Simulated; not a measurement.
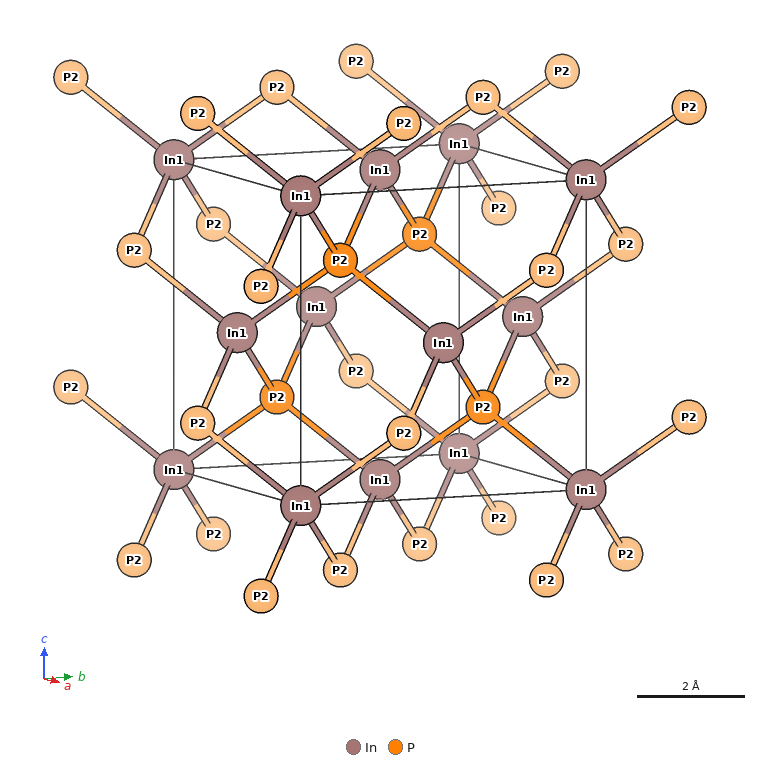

The structure (ball-and-stick view of the cell 4 times as large as that of the calculation, set on its symmetry axes, seen slightly off an axis; neighbours outside the cell are drawn fainter; atoms are numbered from 1 in the order of the input).

## Two runs on InP

System: InP (F-43m, 2 atoms in the cell).
Method of run A: DFT LDA, scalar-relativistic, plane waves, PAW, no spin polarisation.

The structure derives from an entry of the Crystallography Open Database. Text and figures count atoms from 1; the logs count them from 0 in places.

## The input, run A
```yaml
crystal:
  lattice:
    - [0.0, 2.9328427418, 2.9328427418]
    - [2.9328427418, 0.0, 2.9328427418]
    - [2.9328427418, 2.9328427418, 0.0]
  atoms:
    - { symbol: In, position: [0.0, 0.0, 0.0] }
    - { symbol: P, position: [0.75, 0.75, 0.75] }
basis:
  ecutwfc: 420
kpoints:
  mp_grid: { grid: [10, 10, 10] }
hamiltonian:
  xc: lda
scf:
  occupations: { method: fixed }
output:
  forces: true
  stress: true
  eigenvalues: true
```

Command:
```bash
dft run input.yaml --threads 1 --pin off --max-ram 3072MiB --backend cpu --events-out ev --progress --plain --runs-dir out
```

Hardware: 1 thread of Intel Xeon (Sapphire Rapids), 32 GiB of memory available, shared host.

## Output, shortened to warnings, some set-up lines, iterations and results (run A)
```
Basis set: ecut = 420 eV, 965 PW (Γ)
Symmetry: 24 space group operations
k-points: 47 of 1000 (time reversal used)
Initial density: superposition of atomic densities (neutral atoms: chi_scale 0, normalization atom), corrected by the library's trained network
[...]
SCF iter   1: F=—  HF=-6183.561571 eV  |F-HF|=—  |Δ(HF+E_count)|=         —  Δρ=8.15e-3  dr2=3.65e-2  ethr=1.77e-3  ⟨swp⟩=5.3  Hψ=3209  notcnv=0  defer=84
SCF iter   2: F=—  HF=-6183.549066 eV  |F-HF|=—  |Δ(HF+E_count)|=   1.25e-2  Δρ=2.84e-3  dr2=2.35e-3  ethr=2.03e-4  ⟨swp⟩=3.0  Hψ=1229  notcnv=0  defer=90
SCF iter   3: F=—  HF=-6183.548464 eV  |F-HF|=—  |Δ(HF+E_count)|=   6.02e-4  Δρ=8.85e-4  dr2=4.05e-4  ethr=1.30e-5  ⟨swp⟩=2.8  Hψ=1201  notcnv=0  defer=92
SCF iter   4: F=—  HF=-6183.548366 eV  |F-HF|=—  |Δ(HF+E_count)|=   9.84e-5  Δρ=2.88e-4  dr2=2.51e-5  ethr=2.25e-6  ⟨swp⟩=2.6  Hψ=1021  notcnv=0  defer=85
SCF iter   5: F=—  HF=-6183.548361 eV  |F-HF|=—  |Δ(HF+E_count)|=   4.26e-6  Δρ=2.06e-5  dr2=2.48e-7  ethr=1.40e-7  ⟨swp⟩=2.3  Hψ=814  notcnv=0  defer=63
SCF iter   6: F=-6183.548361 eV  HF=-6183.548361 eV  |F-HF|=1.25e-8  |Δ(HF+E_count)|=   3.21e-8  Δρ=5.86e-6  dr2=1.72e-8  ethr=5.56e-10  ⟨swp⟩=9.3  Hψ=3840  notcnv=0
SCF 1 converged in 6 iterations: F = -6183.548361 eV  dr2 = 1.72e-8
SCF converged after 6 iterations
Free energy (F): -6183.548361 eV
Harris-Foulkes:  -6183.548361 eV  (|F-HF|=1.25e-8)
Internal energy: -6183.548361 eV  (E = F + TS)
E sigma→0 (E₀):  -6183.548361 eV
Fermi energy:    6.710747 eV
--- Per-component energies (eV) ---
  E_band       = -57.385535
  E_kinetic    = 314.269235
  E_local      = -1404.242749  (includes V_loc(G=0)·N_el)
  E_nonlocal   = 405.683273
  E_hartree    = 550.685748
  E_xc         = -274.280886
  E_vxc        = -161.477578  (∫ρ·V_xc dr)
  E_paw        = -4556.331710  (= ΣΔE_a)
  E_vpaw       = -312.986450  (= ΣTr[D̂ρ^β])
  E_aug_tail   = 0.000029  (compensation charges beyond the density's cutoff)
  E_ewald      = -1219.733190
  E_core_change = 0.401888  (= ΣΔE_core)
  E_smearing   = -0.000000  (= −TS)
  E_closure    = -0.000000  (closes the sum)
  Σ components = -6183.548361   (vs F -6183.548361, Δ=0.00e0)
--- Forces (eV/Å), atoms counted from 1 ---
  atom   1  In    -0.00000000     0.00000000     0.00000000
  atom   2  P      0.00000000    -0.00000000     0.00000000
  max |Σ_I F_I| component: 7.40e-17 eV/Å
--- Stress (GPa, compression-positive) ---
       -1.354485       0.000000      -0.000000
        0.000000      -1.354485       0.000000
       -0.000000       0.000000      -1.354485
  P = ⅓ Tr σ = -1.3545 GPa (-13.545 kbar)
```

The input of run B differs as follows (lines with − go, lines with + come):
```diff
-    - [0.0, 2.9328427418, 2.9328427418]
-    - [2.9328427418, 0.0, 2.9328427418]
-    - [2.9328427418, 2.9328427418, 0.0]
+    - [0.0, 2.835525009, 2.835525009]
+    - [2.835525009, 0.0, 2.835525009]
+    - [2.835525009, 2.835525009, 0.0]
-  occupations: { method: fixed }
+  occupations: { method: methfessel_paxton, width: 0.2 }
+  mixing: { preconditioner: none }
```

Predict how the results change.

With the same functional and potentials, run B lies 36.9 meV per atom higher (other lines of the input change too). The gap on the mesh goes from 0.47 to 1.01 eV. The pressure goes from −1.35 to 6.98 GPa. The volume per atom goes from 25.23 to 22.80 Å³. The number of SCF iterations is the same. The plane waves at Γ go from 965 to 893.

## Output, shortened to warnings, some set-up lines, iterations and results (run B)
```
Basis set: ecut = 420 eV, 893 PW (Γ)
Symmetry: 24 space group operations
k-points: 47 of 1000 (time reversal used)
Initial density: superposition of atomic densities (neutral atoms: chi_scale 0, normalization atom), corrected by the library's trained network
[...]
SCF iter   1: F=—  HF=-6183.484631 eV  |F-HF|=—  |Δ(HF+E_count)|=         —  Δρ=8.42e-3  dr2=2.90e-2  ethr=1.77e-3  ⟨swp⟩=5.8  Hψ=3796  notcnv=0
SCF iter   2: F=—  HF=-6183.475037 eV  |F-HF|=—  |Δ(HF+E_count)|=   9.59e-3  S|Δr|=    0.00e0  Δρ=2.48e-3  dr2=1.47e-3  ethr=1.61e-4  ⟨swp⟩=2.5  Hψ=1397  notcnv=0
SCF iter   3: F=—  HF=-6183.474674 eV  |F-HF|=—  |Δ(HF+E_count)|=   3.63e-4  S|Δr|=    0.00e0  Δρ=7.39e-4  dr2=1.87e-4  ethr=8.19e-6  ⟨swp⟩=2.9  Hψ=1075  notcnv=0
SCF iter   4: F=—  HF=-6183.474637 eV  |F-HF|=—  |Δ(HF+E_count)|=   3.69e-5  S|Δr|=    0.00e0  Δρ=2.16e-4  dr2=1.85e-5  ethr=1.04e-6  ⟨swp⟩=2.7  Hψ=1001  notcnv=0
SCF iter   5: F=—  HF=-6183.474629 eV  |F-HF|=—  |Δ(HF+E_count)|=   8.16e-6  S|Δr|=    0.00e0  Δρ=2.62e-5  dr2=2.05e-7  ethr=1.03e-7  ⟨swp⟩=2.1  Hψ=1026  notcnv=0
SCF iter   6: F=-6183.474629 eV  HF=-6183.474629 eV  |F-HF|=4.97e-10  |Δ(HF+E_count)|=   4.00e-8  S|Δr|=    0.00e0  Δρ=1.69e-6  dr2=9.78e-10  ethr=5.56e-10  ⟨swp⟩=7.8  …
SCF 1 converged in 6 iterations: F = -6183.474629 eV  dr2 = 9.78e-10
SCF converged after 6 iterations
Stability not checked: this state was not tested for a lower state beside it, because cold or Methfessel-Paxton smearing, or corrected tetrahedra, fill the levels in a way that the test cannot read (fill_not_monotonic; see scf.lower_state_search)
Free energy (F): -6183.474629 eV
Harris-Foulkes:  -6183.474629 eV  (|F-HF|=4.97e-10)
Internal energy: -6183.474633 eV  (E = F + TS)
E sigma→0 (E₀):  -6183.474630 eV
Entropy (-TS):   0.000004 eV (0.002 meV/atom)
Fermi energy:    8.607180 eV
Step filling:    the computed levels leave a gap of 1.0129 eV = 5.1 smearing widths at the electron count; against every level under it full and every level over it empty, smearing changes F+E_penalty+E_count by +2.85e-4 meV and its σ→0 estimate by -7.01e-4 meV
--- Per-component energies (eV) ---
  E_band       = -37.987058
  E_kinetic    = 317.876985
  E_local      = -1342.442839  (includes V_loc(G=0)·N_el)
  E_nonlocal   = 406.158993
  E_hartree    = 528.566473
  E_xc         = -275.986843
  E_vxc        = -163.637811  (∫ρ·V_xc dr)
  E_paw        = -4556.453802  (= ΣΔE_a)
  E_vpaw       = -313.076003  (= ΣTr[D̂ρ^β])
  E_aug_tail   = 0.000028  (compensation charges beyond the density's cutoff)
  E_ewald      = -1261.595515
  E_core_change = 0.401888  (= ΣΔE_core)
  E_smearing   = 0.000004  (= −TS)
  E_closure    = -0.000000  (closes the sum)
  Σ components = -6183.474629   (vs F -6183.474629, Δ=0.00e0)
--- Forces (eV/Å), atoms counted from 1 ---
  atom   1  In    -0.00000000     0.00000000     0.00000000
  atom   2  P      0.00000000    -0.00000000     0.00000000
  max |Σ_I F_I| component: 1.11e-16 eV/Å
--- Stress (GPa, compression-positive) ---
        6.980438      -0.000000      -0.000000
       -0.000000       6.980438       0.000000
       -0.000000       0.000000       6.980438
  P = ⅓ Tr σ = 6.9804 GPa (69.804 kbar)
```

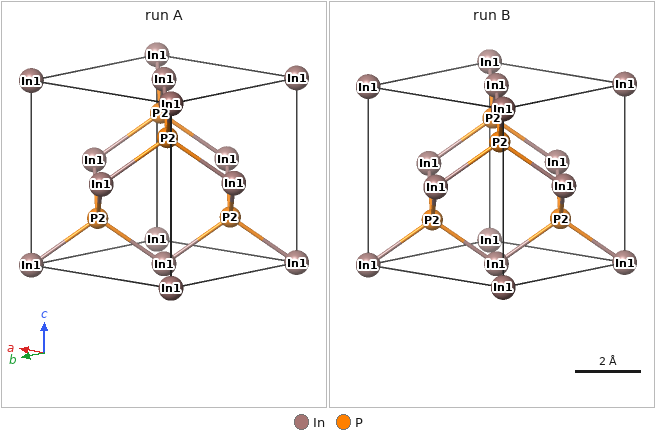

The two input geometries at one scale (ball-and-stick view of the cell 4 times as large as that of the calculation, set on its symmetry axes, seen at an oblique angle). The atoms keep their places relative to the cell (all moves are under 0.005 Å). The drawn cell changes as follows: a = b = c 5.866 → 5.671 Å (−3.3 %); the volume changes by −9.6 %. Among the contacts that change: In1–P2 2.540 → 2.456 Å.

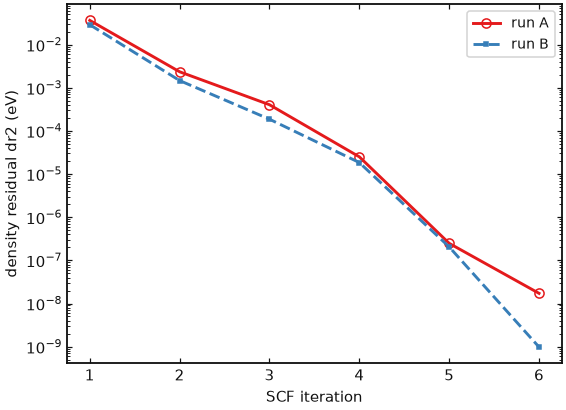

Convergence of the two runs: density residual dr2 against the SCF iteration. Run A takes 6 iterations in all, and run B takes 6.

## The two runs side by side

| quantity | run A | run B |
| --- | --- | --- |
| outcome | converged | converged |
| free energy per atom (eV) | −3091.7742 | −3091.7373 |
| gap on the mesh (eV) | 0.47 | 1.01 |
| pressure (GPa) | −1.35 | 6.98 |
| volume per atom (Å³) | 25.23 | 22.80 |
| largest force (eV/Å) | 0.000 | 0.000 |
| SCF iterations | 6 | 6 |
| irreducible k-points | 47 | 47 |
| plane waves at Γ | 965 | 893 |
| wall time (shared host) | 1.8 s | 1.4 s |

For run B: These settings are looser than, or depart from, a standard set-up, so the numbers are not reference values for this system.
